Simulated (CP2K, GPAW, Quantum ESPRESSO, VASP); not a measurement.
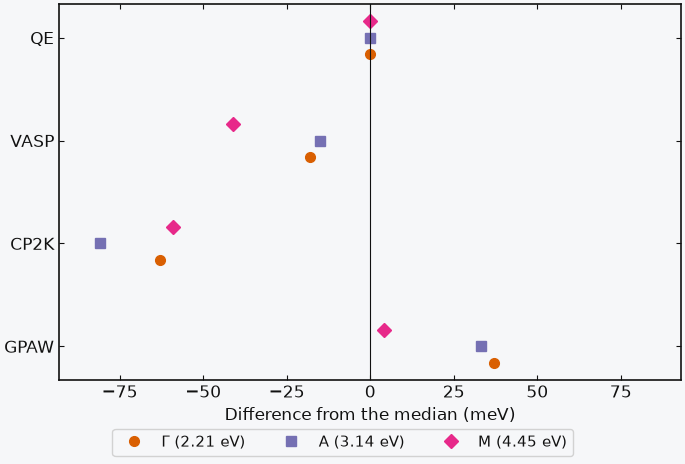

Lowest conduction level at each named k point, counted from the valence-band top at Γ, for Al$_{2}$O$_{3}$, space group P-3m1, 5 atoms in the cell; a = 3.017 Å, c = 7.575 Å (hexagonal axes). Four programs ran LDA (no spin polarisation, no spin-orbit coupling) on the same cell and 10×10×4 k mesh. The plot shows each result less the median of the plane-wave runs, which the legend gives. The cell is at −8 GPa in VASP.

**How well do the programs agree?**

The plane-wave programs (VASP, Quantum ESPRESSO and GPAW) agree within 56 meV at these points. CP2K departs by up to −81 meV (at A).

| program | kind | valence electrons | Γ (eV) | A (eV) | M (eV) |
| --- | --- | --- | --- | --- | --- |
| GPAW | plane waves | 24 | 2.243 | 3.173 | 4.450 |
| CP2K | local basis | 24 | 2.143 | 3.059 | 4.387 |
| VASP | plane waves | 24 | 2.188 | 3.125 | 4.405 |
| Quantum ESPRESSO | plane waves | 24 | 2.206 | 3.140 | 4.446 |

Settings. the program's PAW data sets (release 1.2.1) made for this functional, 800 eV cutoff, Gaussian smearing of 0.05 eV (GPAW 26.7.0). GTH_POTENTIALS Al GTH-PADE-q3, O GTH-PADE-q6; TZVP-MOLOPT-PBE-GTH basis, Fermi-Dirac smearing of 0.026 eV (CP2K 2026.2). VASP PAW LDA potentials, release 54 (Al, O), 520 eV cutoff, Gaussian smearing of 0.05 eV (VASP 6.6.1). GBRV 1.5 LDA, 612 eV cutoff, Fermi-Dirac smearing of 0.05 eV (Quantum ESPRESSO).

LDA, GGA and most meta-GGA functionals understate gaps. The usual form of Al2O3 is corundum. CP2K: the basis of atomic orbitals isn't converged, which shifts gaps and empty levels.

Wall times with 5 atoms in the input: LDA band structure in Quantum ESPRESSO, 32 s on 2 MPI ranks. The hosts were shared with other jobs. Quantum ESPRESSO was version 7.5.
